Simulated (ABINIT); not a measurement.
## Optical-spectrum calculation, with input and output: FeI2 (part 2 of 2)

FeI2 (P-3m1, 3 atoms in the cell); Kohn-Sham DFT of a periodic cell, PBEsol, PseudoDojo NC SR PBEsol v0.4.1 standard, spin-polarised (ABINIT 10.8.3); cutoff 1115.67 eV, 8×8×4 k-mesh, fermi-dirac of 0.05 eV, collinear spins. The structure derives from an entry of the Crystallography Open Database.

Geometry of the input (Å; fractional positions):
```
4.0400  0.0000  0.0000
-2.0200  3.4987  0.0000
0.0000  0.0000  6.7500
I  0.6667  0.3333  0.7500
I  0.3333  0.6667  0.2500
Fe 0.0000  0.0000  0.0000
```

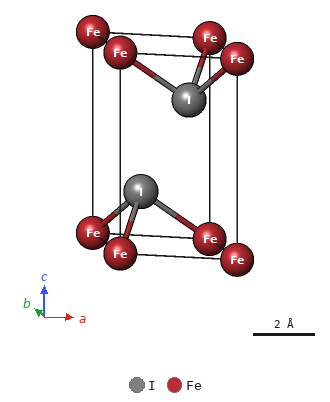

The structure as given in the input (ball-and-stick view of the cell of the calculation, seen at an oblique angle). An atom can appear more than once, as a periodic image.

### Log, continued
```
--- !ResultsGS
iteration_state: {dtset: 1, }
comment   : Summary of ground state results
lattice_vectors:
- [  7.6344935,   0.0000000,   0.0000000, ]
- [ -3.8172468,   6.6116654,   0.0000000, ]
- [  0.0000000,   0.0000000,  12.7556513, ]
lattice_lengths: [   7.63449,    7.63449,   12.75565, ]
lattice_angles: [ 90.000,  90.000, 120.000, ] # degrees, (23, 13, 12)
lattice_volume:   6.4386340E+02
convergence: {deltae: -5.116E-13, res2:  4.208E-13, residm:  1.166E-07, diffor: null, }
etotal    :  -1.51122891E+02
entropy   :   0.00000000E+00
fermie    :   1.36383782E-01
cartesian_stress_tensor: # hartree/bohr^3
- [  1.31404539E-04,   0.00000000E+00,   0.00000000E+00, ]
- [  0.00000000E+00,   1.31404539E-04,   0.00000000E+00, ]
- [  0.00000000E+00,   0.00000000E+00,   1.36330823E-04, ]
pressure_GPa:  -3.9144E+00
xred      :
- [  6.6667E-01,   3.3333E-01,   7.5000E-01,  I]
- [  3.3333E-01,   6.6667E-01,   2.5000E-01,  I]
- [  0.0000E+00,   0.0000E+00,   0.0000E+00, Fe]
cartesian_forces: # hartree/bohr
- [  7.05389351E-29,  -9.50265707E-29,   1.43587992E-02, ]
- [ -7.05389351E-29,  -1.35752244E-29,  -1.43587992E-02, ]
- [ -0.00000000E+00,   1.08601795E-28,  -0.00000000E+00, ]
force_length_stats: {min:   1.08601795E-28, max:   1.43587992E-02, mean:   9.57253277E-03, }
...

 Integrated electronic and magnetization densities in atomic spheres:
 ------------------------------------------------------------------------------------------------------------
 Radius=ratsph(iatom), smearing ratsm=  0.0000. Diff(up-dn)=approximate z local magnetic moment.
    Atom    Radius    up_density   dn_density  Total(up+dn)  Diff(up-dn)
    1  I   2.00000     1.479087     1.378222      2.857309     0.100865
    2  I   2.00000     1.479087     1.378222      2.857309     0.100865
    3 Fe   2.00000     8.594687     5.254262     13.848949     3.340426
 ------------------------------------------------------------------------------------------------------------
  Sum:                11.552861     8.010707     19.563568     3.542155
 Total magnetization (from the atomic spheres):                3.542155
 Total magnetization (exact up - dn):                          3.999998

================================================================================

 ----iterations are completed or convergence reached----

 Mean square residual over all n,k,spin=   10.406E-11; max=  11.663E-08
 reduced coordinates (array xred) for    3 atoms
       0.666666666667      0.333333333333      0.750000000000
       0.333333333333      0.666666666667      0.250000000000
       0.000000000000      0.000000000000      0.000000000000
 rms dE/dt=  8.6340E-02; max dE/dt=  1.8316E-01; dE/dt below (all hartree)
    1      -0.000000000000      0.000000000000     -0.183155835761
    2       0.000000000000      0.000000000000      0.183155835761
    3       0.000000000000      0.000000000000      0.000000000000

 cartesian coordinates (angstrom) at end:
    1      2.01999999863275     1.16624754299462     5.06249999655604
    2      0.00000000000000     2.33249508598924     1.68749999885201
    3      0.00000000000000     0.00000000000000     0.00000000000000

 cartesian forces (hartree/bohr) at end:
    1      0.00000000000000    -0.00000000000000     0.01435879915981
    2     -0.00000000000000    -0.00000000000000    -0.01435879915981
    3     -0.00000000000000     0.00000000000000    -0.00000000000000
 frms,max,avg= 6.7688028E-03 1.4358799E-02   0.000E+00  0.000E+00  0.000E+00 h/b

 cartesian forces (eV/Angstrom) at end:
    1      0.00000000000000    -0.00000000000000     0.73835913977559
    2     -0.00000000000000    -0.00000000000000    -0.73835913977559
    3     -0.00000000000000     0.00000000000000    -0.00000000000000
 frms,max,avg= 3.4806584E-01 7.3835914E-01   0.000E+00  0.000E+00  0.000E+00 e/A
 length scales=  7.634493543500  7.634493543500 12.755651341200 bohr
              =  4.039999997266  4.039999997266  6.749999995408 angstroms
 Fermi (or HOMO) energy (hartree) =   0.13638   Average Vxc (hartree)=  -0.33651
 Magnetization (Bohr magneton)=  3.99999807E+00
 Total spin up =  1.69999990E+01   Total spin down =  1.30000010E+01
 Eigenvalues (hartree) for nkpt=  30  k points, SPIN UP:
 kpt#   1, nband= 20, wtk=  0.00781, kpt=  0.0000  0.0000  0.1250 (reduced coord)
  -3.14099   -1.90371   -1.90071   -1.90071   -0.36512   -0.33776   -0.06055   -0.01557
  -0.01557    0.01498    0.01941    0.01941    0.08034    0.09100    0.09100    0.11252
   0.11252    0.23381    0.27478    0.35217
      occupation numbers for kpt#   1
   1.00000    1.00000    1.00000    1.00000    1.00000    1.00000    1.00000    1.00000
   1.00000    1.00000    1.00000    1.00000    1.00000    1.00000    1.00000    1.00000
   1.00000    0.00000    0.00000    0.00000
 prteigrs : prtvol=0 or 1, do not print more k-points.

 Eigenvalues (hartree) for nkpt=  30  k points, SPIN DOWN:
 kpt#   1, nband= 20, wtk=  0.00781, kpt=  0.0000  0.0000  0.1250 (reduced coord)
  -3.00986   -1.76508   -1.76482   -1.76482   -0.35903   -0.33204   -0.04672    0.05475
   0.05475    0.08563    0.09759    0.09759    0.12793    0.12793    0.14106    0.18229
   0.18229    0.25051    0.28163    0.36686
      occupation numbers for kpt#   1
   1.00000    1.00000    1.00000    1.00000    1.00000    1.00000    1.00000    1.00000
   1.00000    1.00000    1.00000    1.00000    0.99007    0.99007    0.07281    0.00000
   0.00000    0.00000    0.00000    0.00000
 prteigrs : prtvol=0 or 1, do not print more k-points.

--- !EnergyTerms
iteration_state     : {dtset: 1, }
comment             : Components of total free energy in Hartree
kinetic             :  6.40946184159528E+01
hartree             :  6.54876858847674E+01
xc                  : -2.54918628623686E+01
Ewald energy        : -6.86700390643675E+01
psp_core            :  2.39178196265028E+00
local_psp           : -1.85518893464383E+02
non_local_psp       : -3.41520574065696E+00
internal            : -1.51121914868406E+02
'-kT*entropy'       : -9.76094767552525E-04
total_energy        : -1.51122890963173E+02
total_energy_eV     : -4.11226335660818E+03
band_energy         : -1.79614828629253E+01
...

 Cartesian components of stress tensor (hartree/bohr^3)
  sigma(1 1)=  1.31404539E-04  sigma(3 2)=  0.00000000E+00
  sigma(2 2)=  1.31404539E-04  sigma(3 1)=  0.00000000E+00
  sigma(3 3)=  1.36330823E-04  sigma(2 1)=  0.00000000E+00

-Cartesian components of stress tensor (GPa)         [Pressure= -3.9144E+00 GPa]
- sigma(1 1)=  3.86605502E+00  sigma(3 2)=  0.00000000E+00
- sigma(2 2)=  3.86605501E+00  sigma(3 1)=  0.00000000E+00
- sigma(3 3)=  4.01099128E+00  sigma(2 1)=  0.00000000E+00

================================================================================
== DATASET  2 ==================================================================

--- !DatasetInfo
iteration_state: {dtset: 2, }
dimensions: {natom: 3, nkpt: 30, mband: 31, nsppol: 2, nspinor: 1, nspden: 2, mpw: 8093, }
cutoff_energies: {ecut:  41.0, pawecutdg:  -1.0, }
electrons: {nelect:   3.00000000E+01, charge:   0.00000000E+00, occopt:   3.00000000E+00, tsmear:   1.83747000E-03, }
meta: {optdriver: 0, ionmov: 0, optcell: 0, iscf: -3, paral_kgb: 0, }
...

 mkfilename : getden/=0, take file _DEN from output of DATASET   1.

 Real(R)+Recip(G) space primitive vectors, cartesian coordinates (Bohr,Bohr^-1):
 R(1)=  7.6344935  0.0000000  0.0000000  G(1)=  0.1309845  0.0756239  0.0000000
 R(2)= -3.8172468  6.6116654  0.0000000  G(2)=  0.0000000  0.1512478  0.0000000
 R(3)=  0.0000000  0.0000000 12.7556513  G(3)=  0.0000000  0.0000000  0.0783966
 Unit cell volume ucvol=  6.4386340E+02 bohr^3
 Angles (23,13,12)=  9.00000000E+01  9.00000000E+01  1.20000000E+02 degrees

 getcut: wavevector=  0.0000  0.0000  0.0000  ngfft=  48  48  75
         ecut(hartree)=     41.000   => boxcut(ratio)=   2.01267
--------------------------------------------------------------------------------

================================================================================

--- !BeginCycle
iteration_state: {dtset: 2, }
solver: {iscf: -3, nstep: 120, nline: 4, wfoptalg: 0, }
tolerances: {tolwfr: 1.00E-12, }
...

     iter   Etot(hartree)      deltaE(h)  residm     vres2   difmagsph maxmagsph

 SPIN UP channel
 Non-SCF case, kpt    1 (  0.00000  0.00000  0.12500), residuals and eigenvalues=
  3.07E-13  2.34E-13  2.17E-13  2.91E-13  2.82E-13  7.59E-13  3.60E-13  5.30E-13
  5.49E-13  7.74E-13  4.63E-13  7.44E-13  5.18E-13  4.30E-13  2.85E-13  3.77E-13
  3.01E-13  1.35E-13  1.92E-13  3.81E-13  4.31E-13  3.59E-13  8.81E-13  2.56E-13
  8.78E-13  6.36E-13  7.75E-13  5.90E-13  5.10E-13  6.98E-13  5.57E-13
 -3.1410E+00 -1.9037E+00 -1.9007E+00 -1.9007E+00 -3.6512E-01 -3.3776E-01
 -6.0552E-02 -1.5573E-02 -1.5573E-02  1.4981E-02  1.9413E-02  1.9413E-02
  8.0337E-02  9.0996E-02  9.0996E-02  1.1252E-01  1.1252E-01  2.3381E-01
  2.7478E-01  3.5217E-01  3.5217E-01  4.0443E-01  4.4257E-01  4.4257E-01
  4.5036E-01  4.9031E-01  4.9031E-01  5.0132E-01  5.0337E-01  5.1120E-01
  5.1120E-01
 prteigrs : prtvol=0 or 1, do not print more k-points.

 SPIN DOWN channel
 Non-SCF case, kpt    1 (  0.00000  0.00000  0.12500), residuals and eigenvalues=
  7.35E-13  7.20E-13  9.99E-13  2.96E-13  9.62E-13  6.80E-13  5.29E-13  8.64E-13
  5.12E-13  2.30E-13  7.57E-13  7.24E-13  6.36E-13  6.44E-13  5.34E-13  3.89E-13
  7.01E-13  3.17E-13  7.34E-13  5.24E-13  6.27E-13  8.54E-13  6.32E-13  7.02E-13
  7.14E-13  7.62E-13  6.01E-13  9.08E-13  3.55E-13  7.39E-13  6.08E-13
 -3.0099E+00 -1.7651E+00 -1.7648E+00 -1.7648E+00 -3.5903E-01 -3.3204E-01
 -4.6720E-02  5.4749E-02  5.4749E-02  8.5628E-02  9.7585E-02  9.7585E-02
  1.2793E-01  1.2793E-01  1.4106E-01  1.8229E-01  1.8229E-01  2.5051E-01
  2.8163E-01  3.6686E-01  3.6686E-01  4.2150E-01  4.5636E-01  4.5636E-01
  4.6618E-01  5.0552E-01  5.0552E-01  5.0717E-01  5.1709E-01  5.2284E-01
  5.2284E-01
 prteigrs : prtvol=0 or 1, do not print more k-points.

--- !ResultsGS
iteration_state: {dtset: 2, }
comment   : Summary of ground state results
lattice_vectors:
- [  7.6344935,   0.0000000,   0.0000000, ]
- [ -3.8172468,   6.6116654,   0.0000000, ]
- [  0.0000000,   0.0000000,  12.7556513, ]
lattice_lengths: [   7.63449,    7.63449,   12.75565, ]
lattice_angles: [ 90.000,  90.000, 120.000, ] # degrees, (23, 13, 12)
lattice_volume:   6.4386340E+02
convergence: {deltae:  0.000E+00, res2:  0.000E+00, residm:  9.995E-13, diffor:  0.000E+00, }
etotal    :  -1.51122891E+02
entropy   :   0.00000000E+00
fermie    :   1.36383784E-01
cartesian_stress_tensor: null
pressure_GPa: null
xred      :
- [  6.6667E-01,   3.3333E-01,   7.5000E-01,  I]
- [  3.3333E-01,   6.6667E-01,   2.5000E-01,  I]
- [  0.0000E+00,   0.0000E+00,   0.0000E+00, Fe]
cartesian_forces: null
force_length_stats: {min: null, max: null, mean: null, }
...

 Integrated electronic and magnetization densities in atomic spheres:
 ------------------------------------------------------------------------------------------------------------
 Radius=ratsph(iatom), smearing ratsm=  0.0000. Diff(up-dn)=approximate z local magnetic moment.
    Atom    Radius    up_density   dn_density  Total(up+dn)  Diff(up-dn)
    1  I   2.00000     1.479087     1.378222      2.857309     0.100865
    2  I   2.00000     1.479087     1.378222      2.857309     0.100865
    3 Fe   2.00000     8.594687     5.254262     13.848949     3.340425
 ------------------------------------------------------------------------------------------------------------
  Sum:                11.552861     8.010707     19.563568     3.542155
 Total magnetization (from the atomic spheres):                3.542155
 Total magnetization (exact up - dn):                          3.999998

================================================================================

 ----iterations are completed or convergence reached----

 Mean square residual over all n,k,spin=   50.713E-14; max=  99.947E-14
 reduced coordinates (array xred) for    3 atoms
       0.666666666667      0.333333333333      0.750000000000
       0.333333333333      0.666666666667      0.250000000000
       0.000000000000      0.000000000000      0.000000000000

 cartesian coordinates (angstrom) at end:
    1      2.01999999863275     1.16624754299462     5.06249999655604
    2      0.00000000000000     2.33249508598924     1.68749999885201
    3      0.00000000000000     0.00000000000000     0.00000000000000
 length scales=  7.634493543500  7.634493543500 12.755651341200 bohr
              =  4.039999997266  4.039999997266  6.749999995408 angstroms
 Eigenvalues (hartree) for nkpt=  30  k points, SPIN UP:
 kpt#   1, nband= 31, wtk=  0.00781, kpt=  0.0000  0.0000  0.1250 (reduced coord)
  -3.14099   -1.90371   -1.90071   -1.90071   -0.36512   -0.33776   -0.06055   -0.01557
  -0.01557    0.01498    0.01941    0.01941    0.08034    0.09100    0.09100    0.11252
   0.11252    0.23381    0.27478    0.35217    0.35217    0.40443    0.44257    0.44257
   0.45036    0.49031    0.49031    0.50132    0.50337    0.51120    0.51120
      occupation numbers for kpt#   1
   1.00000    1.00000    1.00000    1.00000    1.00000    1.00000    1.00000    1.00000
   1.00000    1.00000    1.00000    1.00000    1.00000    1.00000    1.00000    1.00000
   1.00000    0.00000    0.00000    0.00000    0.00000    0.00000    0.00000    0.00000
   0.00000    0.00000    0.00000    0.00000    0.00000    0.00000    0.00000
 prteigrs : prtvol=0 or 1, do not print more k-points.

 Eigenvalues (hartree) for nkpt=  30  k points, SPIN DOWN:
 kpt#   1, nband= 31, wtk=  0.00781, kpt=  0.0000  0.0000  0.1250 (reduced coord)
  -3.00986   -1.76508   -1.76482   -1.76482   -0.35903   -0.33204   -0.04672    0.05475
   0.05475    0.08563    0.09759    0.09759    0.12793    0.12793    0.14106    0.18229
   0.18229    0.25051    0.28163    0.36686    0.36686    0.42150    0.45636    0.45636
   0.46618    0.50552    0.50552    0.50717    0.51709    0.52284    0.52284
      occupation numbers for kpt#   1
   1.00000    1.00000    1.00000    1.00000    1.00000    1.00000    1.00000    1.00000
   1.00000    1.00000    1.00000    1.00000    0.99007    0.99007    0.07281    0.00000
   0.00000    0.00000    0.00000    0.00000    0.00000    0.00000    0.00000    0.00000
   0.00000    0.00000    0.00000    0.00000    0.00000    0.00000    0.00000
 prteigrs : prtvol=0 or 1, do not print more k-points.

--- !EnergyTerms
iteration_state     : {dtset: 2, }
comment             : Components of total free energy in Hartree
kinetic             :  6.40946148612268E+01
hartree             :  6.54876858847674E+01
xc                  : -2.54918628623686E+01
Ewald energy        : -6.86700390643675E+01
psp_core            :  2.39178196265028E+00
local_psp           : -1.85518893464383E+02
non_local_psp       : -3.41520473619930E+00
internal            : -1.51121917418674E+02
'-kT*entropy'       : -9.76094748037313E-04
total_energy        : -1.51122893513422E+02
...

--- !EnergyTermsDC
iteration_state     : {dtset: 2, }
comment             : '"Double-counting" decomposition of free energy'
band_energy         : -1.79614828260265E+01
Ewald energy        : -6.86700390643675E+01
psp_core            :  2.39178196265028E+00
xc_dc               : -6.68821749406748E+01
internal            : -1.51121914868418E+02
'-kT*entropy'       : -9.76094748037313E-04
total_energy_dc     : -1.51122890963166E+02
...

================================================================================
== DATASET  3 ==================================================================

--- !DatasetInfo
iteration_state: {dtset: 3, }
dimensions: {natom: 3, nkpt: 30, mband: 27, nsppol: 2, nspinor: 1, nspden: 2, mpw: 8093, }
cutoff_energies: {ecut:  41.0, pawecutdg:  -1.0, }
electrons: {nelect:   3.00000000E+01, charge:   0.00000000E+00, occopt:   3.00000000E+00, tsmear:   1.83747000E-03, }
meta: {optdriver: 8, wfk_task: 7, }
...

 mkfilename : getwfk/=0, take file _WFK from output of DATASET   2.

--------------------------------------------------------------------------------

 Computation of velocity matrix elements (DDK)

 Parameters extracted from the Abinit header:
    ecut:     41.0
    nkpt:    256
    mband:   31
    nsppol:  2
    nspinor: 1
    useylm:  0
    inclvkb: 2
    bmin: 1, bmax: 31
    Computing diagonal and off-diagonal matrix elements
    Between band index bmin: 1, bmax: 31

== END DATASET(S) ==============================================================
================================================================================

 -outvars: echo values of variables after computation  --------
            acell      7.6344935435E+00  7.6344935435E+00  1.2755651341E+01 Bohr
           etotal1    -1.5112289096E+02
           etotal2    -1.5112289096E+02
           etotal3     0.0000000000E+00
            fcart1     7.0538935106E-29 -9.5026570732E-29  1.4358799160E-02
                      -7.0538935106E-29 -1.3575224390E-29 -1.4358799160E-02
                      -0.0000000000E+00  1.0860179512E-28 -0.0000000000E+00
            fcart3     0.0000000000E+00  0.0000000000E+00  0.0000000000E+00
                       0.0000000000E+00  0.0000000000E+00  0.0000000000E+00
                       0.0000000000E+00  0.0000000000E+00  0.0000000000E+00
            rprim      1.0000000000E+00  0.0000000000E+00  0.0000000000E+00
                      -5.0000000000E-01  8.6602540380E-01  0.0000000000E+00
                       0.0000000000E+00  0.0000000000E+00  1.0000000000E+00
           strten1     1.3140453913E-04  1.3140453899E-04  1.3633082272E-04
                       0.0000000000E+00  0.0000000000E+00  0.0000000000E+00
           strten3     0.0000000000E+00  0.0000000000E+00  0.0000000000E+00
                       0.0000000000E+00  0.0000000000E+00  0.0000000000E+00
           xangst      2.0199999986E+00  1.1662475430E+00  5.0624999966E+00
                       1.4315784638E-17  2.3324950860E+00  1.6874999989E+00
                       0.0000000000E+00  0.0000000000E+00  0.0000000000E+00
             xred      6.6666666667E-01  3.3333333333E-01  7.5000000000E-01
                       3.3333333333E-01  6.6666666667E-01  2.5000000000E-01
                       0.0000000000E+00  0.0000000000E+00  0.0000000000E+00
 Calculation completed.
```

### Results in brief

- outcome: converged
- space group (tolerance 0.01 Å): P-3m1 (164)
- electrons treated: 30
- free energy: −4112.2634 eV
- Fermi energy: 3.711 eV
- net moment of the cell: 4.00 μB
- pressure: −3.91 GPa
- largest force (length of the vector): 0.738 eV/Å
- hardware: 4 threads of Arm Neoverse V1, 24 GiB of memory available, shared host

Further notes kept with the run: Slow version without MPI-IO support. Processors send data to master. Points of doubt noted for this run: no intraband term.
